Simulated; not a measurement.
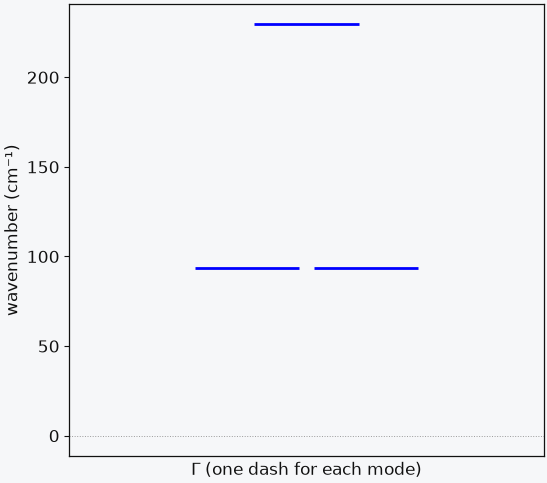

The plot gives the computed zone-centre optical phonon frequencies (the three acoustic modes are left out).

Calculation: harmonic phonon frequencies at the zone centre with atoms at rest in the given cell, without the long-range term of polar modes, the three translations left out, imaginary frequencies are negative; plane waves with PAW datasets, Γ-centred k mesh. Level: LDA, no spin polarisation.

Q: For which of these solids was it computed?
A. Al₂Ru, I4/mmm (No. 139), 13.4 Å³/atom
B. Hf₂S, P6_3/mmc (No. 194), 18.4 Å³/atom
C. Ti, P6_3/mmc (No. 194), 15.8 Å³/atom

A: C, Ti: modes from 93.5 to 229.5 cm⁻¹. The others give: Al₂Ru, modes from 254.2 to 449.4 cm⁻¹; Hf₂S, modes from 73.3 to 330.4 cm⁻¹.

For Al₂Ru, limits of the calculation: metal sensitive to the k mesh.

For Hf₂S, limits of the calculation: metal sensitive to the k mesh.

For Ti, limits of the calculation: metal sensitive to the k mesh.

Timing: 3 timed runs behind this (LDA phonon) took 85 s to 6.4 min of wall time each, on 1 to 2 threads of AMD EPYC 9R45 (Zen 5) or Intel Xeon Platinum 8259CL (Skylake/Cascade Lake). The hosts were shared with other jobs. The program was a development build.
